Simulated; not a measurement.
```xyz
40
Lattice="7.8460 0.0000 0.0000 0.0000 7.8460 0.0000 0.0000 0.0000 7.8460" Properties=species:S:1:pos:R:3 pbc="T T T"
W     0.0000    0.0000    0.0000
W     3.9230    3.9230    0.0000
W     3.9230    0.0000    3.9230
W     0.0000    3.9230    3.9230
Sr    1.9615    1.9615    1.9615
Sr    5.8845    5.8845    1.9615
Sr    5.8845    1.9615    5.8845
Sr    1.9615    5.8845    5.8845
Sr    5.8845    1.9615    1.9615
Sr    1.9615    5.8845    1.9615
Sr    1.9615    1.9615    5.8845
Sr    5.8845    5.8845    5.8845
O     1.9615    0.0000    0.0000
O     5.8845    3.9230    0.0000
O     5.8845    0.0000    3.9230
O     1.9615    3.9230    3.9230
O     0.0000    1.9615    0.0000
O     3.9230    5.8845    0.0000
O     3.9230    1.9615    3.9230
O     0.0000    5.8845    3.9230
O     5.8845    0.0000    0.0000
O     1.9615    3.9230    0.0000
O     1.9615    0.0000    3.9230
O     5.8845    3.9230    3.9230
O     3.9230    1.9615    0.0000
O     0.0000    5.8845    0.0000
O     0.0000    1.9615    3.9230
O     3.9230    5.8845    3.9230
O     0.0000    0.0000    1.9615
O     3.9230    3.9230    1.9615
O     3.9230    0.0000    5.8845
O     0.0000    3.9230    5.8845
O     3.9230    0.0000    1.9615
O     0.0000    3.9230    1.9615
O     0.0000    0.0000    5.8845
O     3.9230    3.9230    5.8845
Co    3.9230    0.0000    0.0000
Co    0.0000    3.9230    0.0000
Co    0.0000    0.0000    3.9230
Co    3.9230    3.9230    3.9230
```

Space group Fm-3m; Hubbard U of 3.13 eV on Co d only; spin-polarised.

Level of theory: DFT, PAW plane waves, r2SCAN+U.

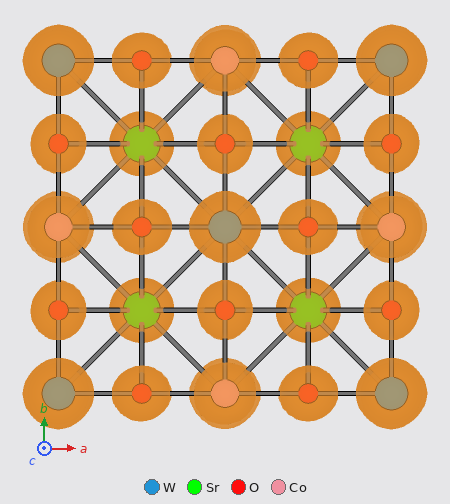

Sr₂CoWO₆. Isosurface of the valence pseudo-density at 1.5 e/Å³ (orange), seen along the c axis. Sticks mark near contacts.

In a PAW calculation such maps are meaningful between the atoms, not at the nuclei.

How is the density connected at this value?

Answer. At this value the density breaks into separate islands; it holds about 60 % of the electrons treated as valence (semicore included). It bridges none of the near contacts. It is pinched off along the shortest W–O (1.96 Å), Co–O (1.96 Å) and Sr–O (2.77 Å) contacts. On the grid the lowest density along these lines, outside the cores, is 0.96 e/Å³ (W–O, 1.96 Å), 0.59 e/Å³ (Co–O, 1.96 Å) and 0.13 e/Å³ (Sr–O, 2.77 Å).

Which way does charge flow, and how much by Bader's partition?

Answer. Electrons move from W, Sr and Co towards O. Bader charges: W +3.00, Sr +1.64, O −1.30 and Co +1.50 e.

Timing: the run behind this (10 atoms in its input) took 4.5 min of wall time on 2 threads of Arm Neoverse V1. The command was `dft run input.yaml --threads 2 --pin off --max-ram 5120MiB --backend cpu --events-out ev --progress --plain --runs-dir out`. The host was shared, and the program was a development build.
